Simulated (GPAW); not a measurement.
This input was run:

```python
from ase import Atoms
from ase.dft.bandgap import bandgap
from ase.io import write
from ase.units import GPa
from gpaw import GPAW, PW, setup_paths

setup_paths.insert(0, '.')

atoms = Atoms(['Au', 'Mn'],
              cell=[[3.20775807, 0.0, 0.0],
                    [0.0, 3.20775807, 0.0],
                    [0.0, 0.0, 3.20775807]],
              scaled_positions=[[0.0, 0.0, 0.0],
                                [0.5, 0.5, 0.5]],
              pbc=True)
atoms.set_initial_magnetic_moments([0.0, 4.0])

calc = GPAW(mode=PW(600),
            xc='PBEsol',
            kpts={'size': (8, 8, 8), 'gamma': True},
            occupations={'name': 'fermi-dirac', 'width': 0.05},
            nbands=26,
            convergence={'density': 1e-05, 'energy': 1e-05},
            maxiter=150,
            txt='gpaw.txt')
atoms.calc = calc
energy = atoms.get_potential_energy()
forces = atoms.get_forces()
stress = atoms.get_stress()
calc.write('gs.gpw')
write('result.traj', atoms)
print(f'Energy: {energy:.6f} eV')
print('Forces (eV/A):')
print(forces.round(4))
print('Stress (GPa):', (stress / GPa).round(3))
print('Moments:', calc.get_magnetic_moments().round(3))
print('Fermi level:', round(calc.get_fermi_level(), 4), 'eV')
print(f'Gap: {bandgap(calc)[0]:.4f} eV, direct: {bandgap(calc, direct=True)[0]:.4f} eV')

path = atoms.cell.bandpath('GXMGRX,MR', npoints=80, eps=1e-4)
bs_calc = calc.fixed_density(kpts=path, symmetry='off', nbands=38,
                             convergence={'bands': 'CBM+6.0', 'eigenstates': 1e-6}, txt='bands.txt')
bs = bs_calc.band_structure()
bs.write('bs.json')
print(f'Gap on the path: {bandgap(bs_calc)[0]:.4f} eV')
```

System: CsCl-type MnAu, space group Pm-3m, 2 atoms in the cell.

Level of theory: PBEsol, PAW data sets generated in the run's folder for this functional, collinear spin, ferromagnetic start, no spin-orbit coupling, 8×8×8 k mesh, 600 eV cutoff, Fermi-Dirac smearing of 0.05 eV; code GPAW.

What does the calculation give for the electronic structure? The path is Γ–X–M–Γ–R–X|M–R.

A metal: 2 spin-up and 2 spin-down bands cross the Fermi level along this path. Bands cross the Fermi level on every line of the path. At R the nearest levels lie 1.28 eV below and 2.21 eV above the Fermi level.

The run ends ferromagnetic, with 4.03 μB a cell. Spin-orbit coupling is left out, which matters for Au. The magnetic state is the one that this start led to; another may lie lower. The cell is at −5 GPa in this functional. The cell comes from a database of computed structures, and whether it is the stable form of this composition wasn't checked. Bands are joined in order of energy, so crossings between the computed points show as kinks or gaps.

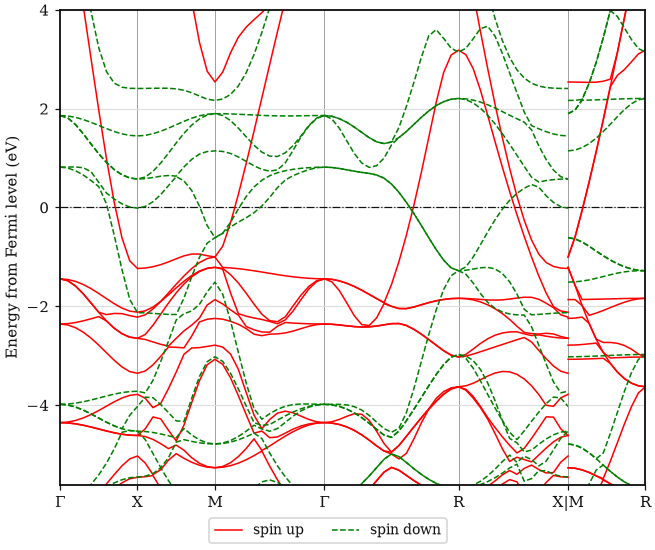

Band structure. Energies are counted from the Fermi level.

The PBEsol band structure behind this (2 atoms in its input) took 94 s of wall time on one thread of Arm Neoverse V1. The host was shared, so the time is rough.
